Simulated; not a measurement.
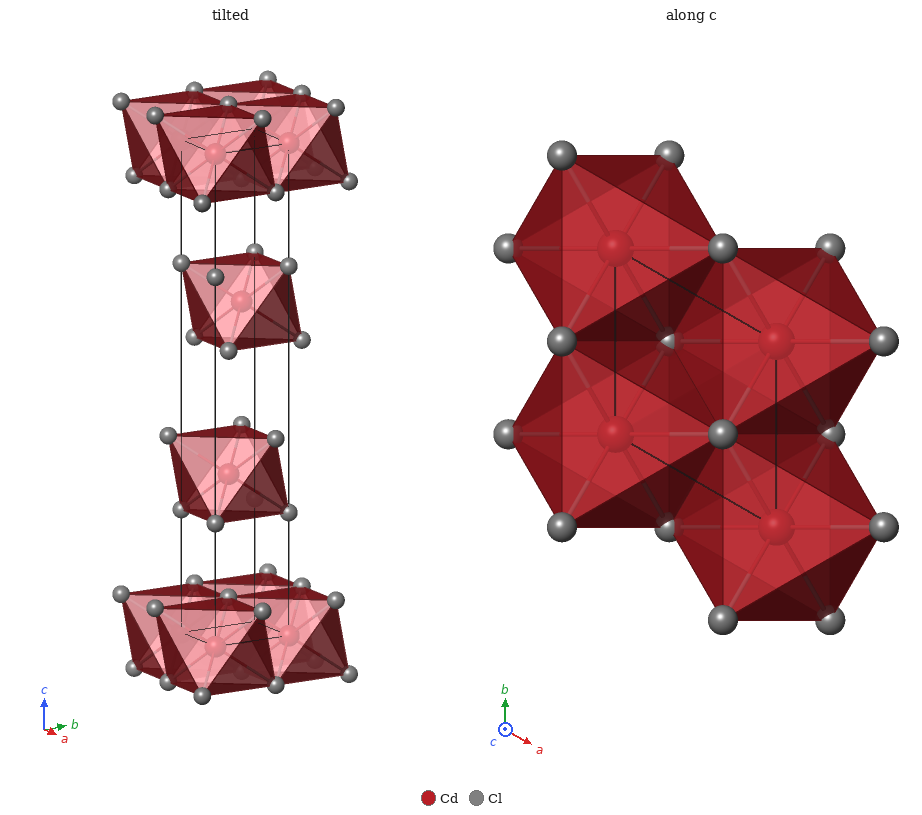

An orthographic polyhedral view of the structure, slightly off an axis and along the c axis. The frame is the conventional unit cell; atoms at its boundary are shown with their periodic copies. Some atoms of the next cells are drawn as well. Cell: a = 3.87 Å, b = 3.87 Å, c = 17.52 Å, α = 90.00°, β = 90.00°, γ = 120.00°.

Note that this is a structure as deposited in the Crystallography Open Database, scaled to 101.0 % of the listed volume, and that it hasn't been relaxed. It was the input of a calculation with the program.

**State composition, symmetry and coordination.**

Formula: CdCl$_{2}$. Space group: R-3m (No. 166). Lattice: rhombohedral (trigonal R). The structure is of the kind named cadmium chloride (CdCl₂) type. Atoms per cell: 9 (3 Cd, 6 Cl). The polyhedra are CdCl6 octahedra; they share edges. Around each Cd lie six Cl in an octahedral arrangement at about 2.7 Å. About every Cl there are three Cd in a trigonal pyramidal arrangement at about 2.7 Å.

The calculation: DFT, PAW plane waves, r2SCAN, with a 500 eV plane-wave basis, k-points about 0.25 Å⁻¹ apart, Fermi-Dirac smearing of 0.1 eV, no spin polarisation.

**Classify it as metallic or gapped, with the value.**

An insulator at this level, with a gap of 4.00 eV on the k-mesh.

**What does a Bader analysis give?**

Cd +1.22 e; Cl -0.61 e.

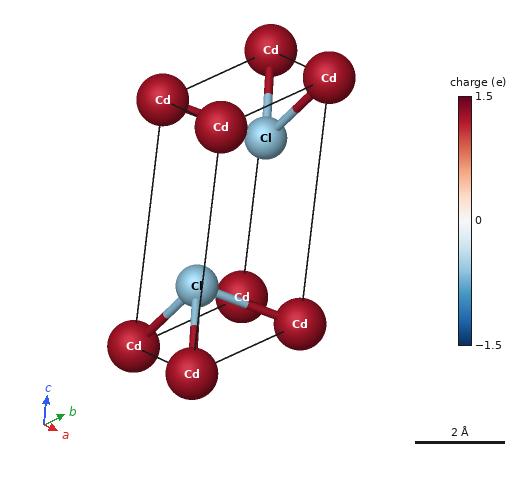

The atoms coloured by those charges. The run's cell of 3 atoms is drawn, so axes and origin can differ from the first picture.

**Is the structure in equilibrium?**

No. The largest force is 0.27 eV/Å, on Cl. The pressure is -0.8 GPa, so the cell would contract.

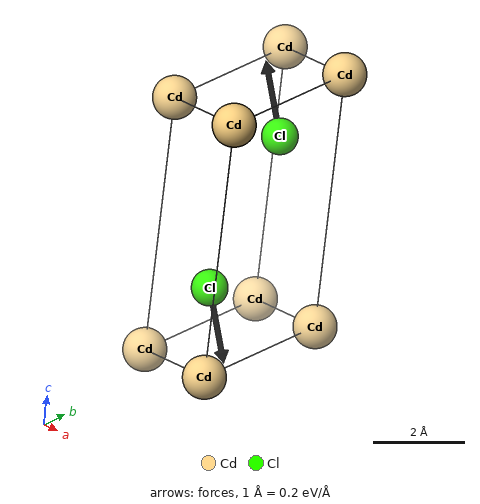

The forces as arrows. The run's cell of 3 atoms is drawn, so axes and origin can differ from the first picture.

Cost: the run behind this (3 atoms in its input) took 28 s of wall time on one thread (processor not recorded). The program was a development build.
